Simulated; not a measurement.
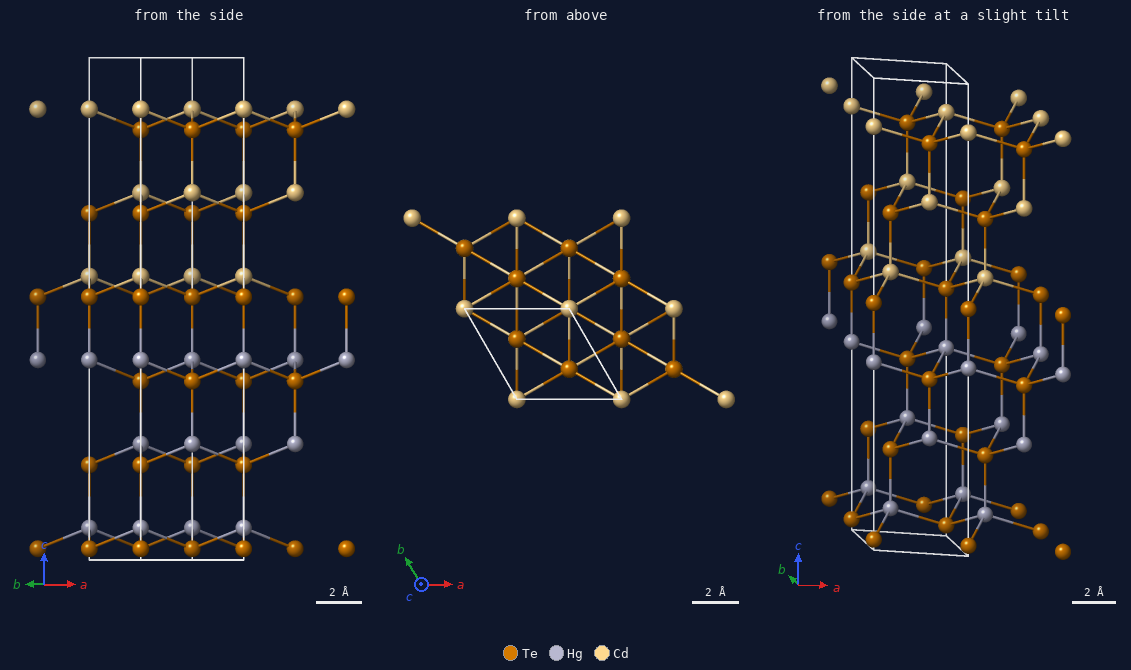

A ball-and-stick picture of a periodic stack of two materials, seen from the side, from above and from the side at a slight tilt; the box is the simulation cell in a reduced setting, and 2×2 cells are drawn in the plane (a layer on the cell's face shows at both ends).

> What is joined to what, and on which faces?

HgTe (1 1 1) (F-43m, 6 atoms) and CdTe (1 1 1) (F-43m, 6 atoms).

> Give the in-plane cell and the period of the stack.

The in-plane vectors are 4.60 and 4.60 Å long, those of HgTe, to which CdTe is strained; the stack repeats after 22.5 Å.

The atoms and the stacking vector were relaxed with DFT PBEsol, scalar-relativistic, plane waves, PAW, the in-plane cell held. The two parents, named as they started, are listed structures, not always the stable forms, and thin layers can change their stacking on relaxation.

Timing: the PBEsol cell relaxation behind this (12 atoms in its input) needed 9.3 min of wall time on 2 threads of Intel Xeon Platinum 8259CL (Skylake/Cascade Lake), with a peak memory of 2.3 GiB. The host was shared with other jobs. The program was a development build.
